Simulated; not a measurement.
## Electronic structure of Th2SbN2 in real space

```
N Sb Th
1.0
     4.05519    0.00000    0.00000
     0.00000    4.05519    0.00000
     0.00000    0.00000   13.87486
N Sb Th
4 2 4
Cartesian
  2.0276 0.0000 3.4687
  0.0000 2.0276 10.4061
  0.0000 2.0276 3.4687
  2.0276 0.0000 10.4061
  0.0000 0.0000 0.0000
  2.0276 2.0276 6.9374
  0.0000 0.0000 4.6277
  2.0276 2.0276 11.5651
  0.0000 0.0000 9.2472
  2.0276 2.0276 2.3097
```

Space group I4/mmm; computed without spin polarisation.

Theory: DFT, PAW plane waves, PBE.

In a PAW calculation such maps are meaningful between the atoms, not at the nuclei.

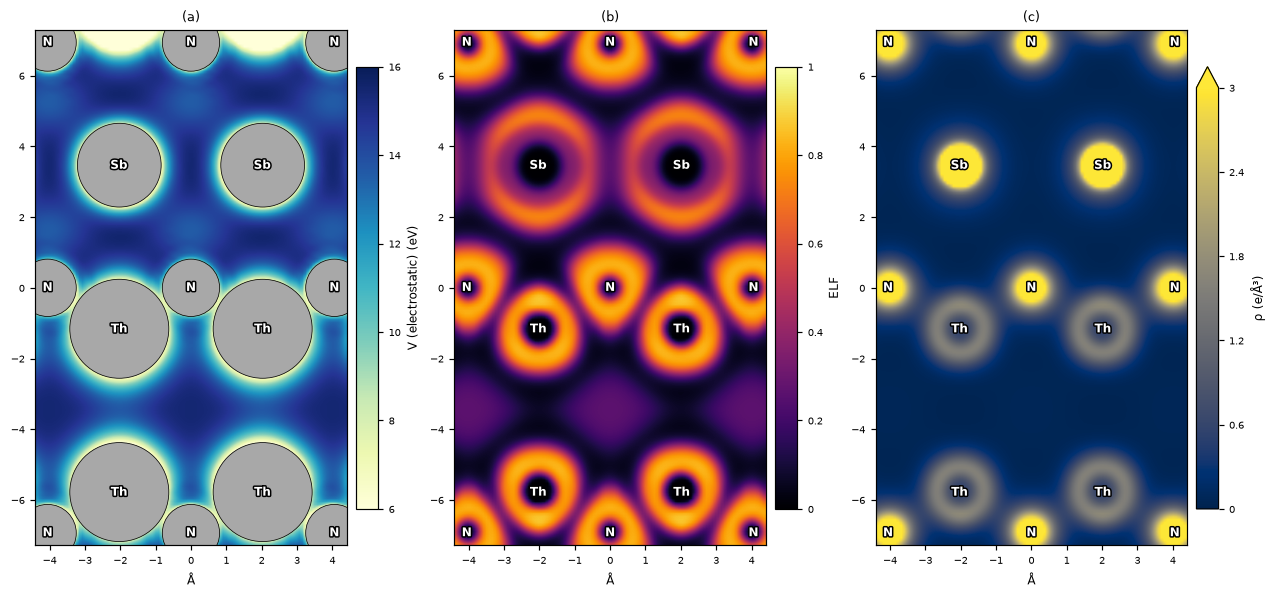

Figure 1. (a) electrostatic potential energy of an electron; (b) ELF; (c) valence electron density on the (100) plane of the conventional cell. Grey discs cover the atomic cores in the potential map.

What does the map show?

Answer.
- Atoms in the plane: N, Sb and Th.
- Th–N (2.34 Å): ρ is about 0.67 e/Å³ halfway; the ELF peaks at about 0.80 in the valence shell of N, 0.6 Å from its nucleus, and drops to about 0.35 between the two atoms.
- Between the atoms the lowest density in this plane is 0.04 e/Å³.
- The features right at Th lie inside the PAW spheres, where the map follows smoothed inner orbitals and isn't to be read closely.
- Outside the cores the potential energy rises away from the atoms and is highest about 2.0 Å from the nearest atoms; its zero is arbitrary.

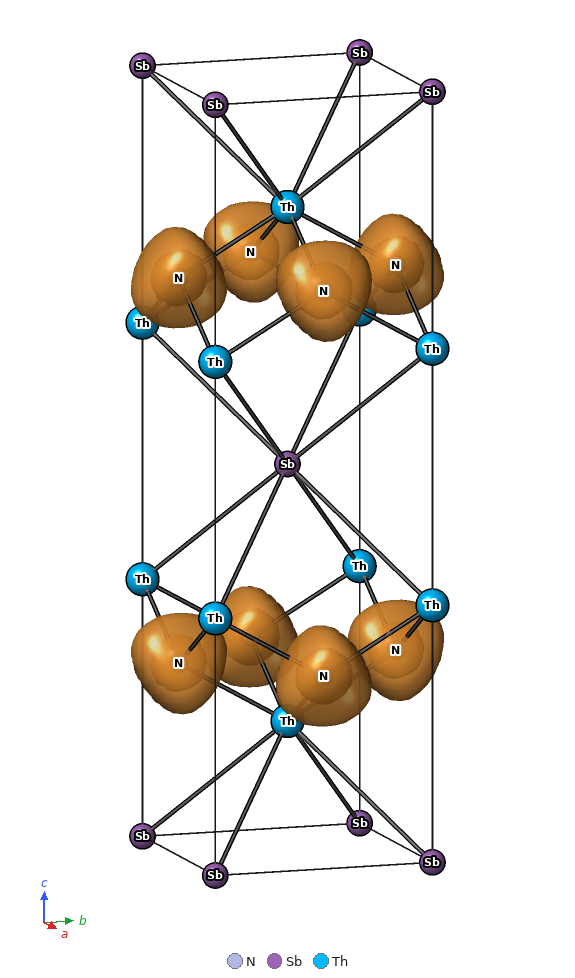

Figure 2. Isosurface of the electron localisation function at 0.75 (orange), seen slightly off an axis. Core shells and regions of very low density are left out. Sticks mark near contacts.

Describe the localisation domains.

Answer. At this value the surface marks out four regions wrapped around N (the valence shell of each), counted in one cell of 10 atoms. Any copies at cell faces, edges or corners count once. Along the contacts the grid gives the following. Th–Sb (3.68 Å): the ELF peaks at about 0.65 in the valence shell of Sb, 1.4 Å from its nucleus, and drops to about 0.15 between the two atoms.

What Bader charges does the calculation give?

Answer. Electrons move from Th towards N and Sb. Bader charges: N −1.65, Sb −1.09 and Th +2.20 e.

The run behind this (5 atoms in its input) took 61 s of wall time on 2 threads of Arm Neoverse V1, with a peak memory of 0.47 GiB. Launch command: `dft run input.yaml --threads 2 --pin off --max-ram 2560MiB --backend cpu --events-out ev --progress --plain --runs-dir out`. The host was shared with other jobs. The program was a development build.
